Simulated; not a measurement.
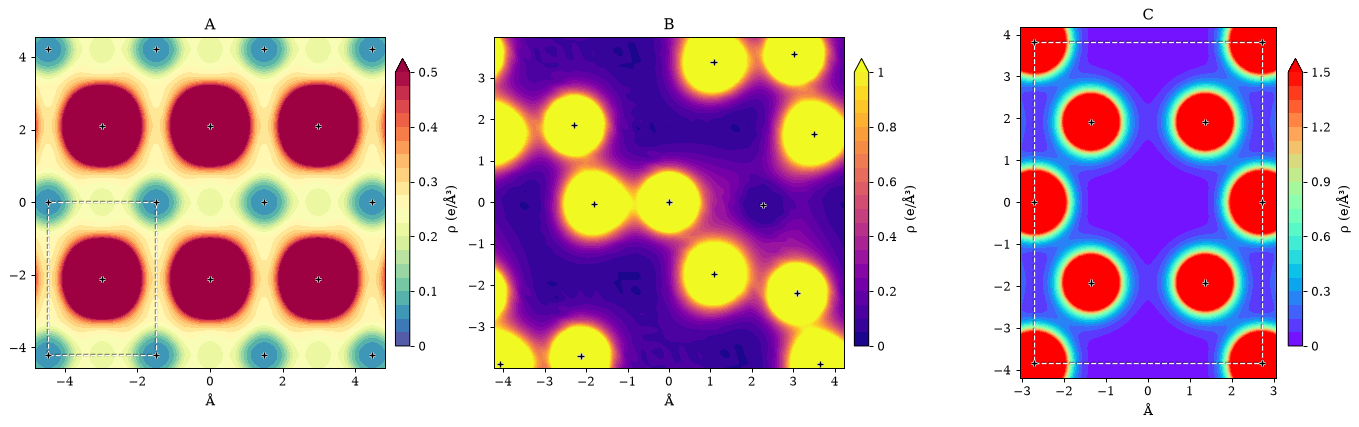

The valence charge density (pseudo) of 3 systems, each on a plane through atoms (crosses mark nuclei in the plane).

Theory: DFT PBEsol, scalar-relativistic, plane waves, PAW.

System 1: AlRu, the (011̄) plane of the conventional cell. Space group Pm-3m; a cell that goes back to a database of computed crystals (as listed there, or changed since), not necessarily the ambient phase; computed without spin polarisation.

System 2: Al5Ga12N16 (cell charge +1, with a compensating background) (cell with a defect), the (001) plane of the calculation cell. 

System 3: CaF2, the (110) plane of the conventional cell. Space group Fm-3m.

```xyz
12
Lattice="5.4208 0.0000 0.0000 0.0000 5.4208 0.0000 0.0000 0.0000 5.4208" Properties=species:S:1:pos:R:3 pbc="T T T"
Ca    0.0000    0.0000    0.0000
Ca    2.7104    2.7104    0.0000
Ca    2.7104    0.0000    2.7104
Ca    0.0000    2.7104    2.7104
F     1.3552    1.3552    1.3552
F     4.0656    4.0656    1.3552
F     4.0656    1.3552    4.0656
F     1.3552    4.0656    4.0656
F     4.0656    1.3552    1.3552
F     1.3552    4.0656    1.3552
F     1.3552    1.3552    4.0656
F     4.0656    4.0656    4.0656
```

Question: Which map belongs to which system?

Answer: Panel A is system 1, AlRu: the plane holds Al and Ru. Al–Ru (2.58 Å): ρ at the midpoint is about 0.37 e/Å³. Panel B is system 2, Al5Ga12N16: the plane holds Ga, N and Al. Ga–N (1.81 Å): the density is about 1 e/Å³ at the midpoint. Panel C is system 3, CaF2: the plane holds Ca and F. Ca–F (2.35 Å): the density is about 0.24 e/Å³ at the midpoint.

Wall-clock times: PBEsol cell relaxation (2 runs, 2 to 3 atoms), 2.3 to 3.3 s each; PBEsol relaxation (33 atoms), 2.3 min. They ran on 4 threads of Arm Neoverse V1 or Arm Neoverse V2. Launch command of the longest: `dft run input.yaml --threads 4 --pin off --max-ram 10240MiB --backend cpu --events-out ev --progress --plain --runs-dir out`. This isn't a like-for-like benchmark. The hosts were shared, so the times are rough. The program was a development build.
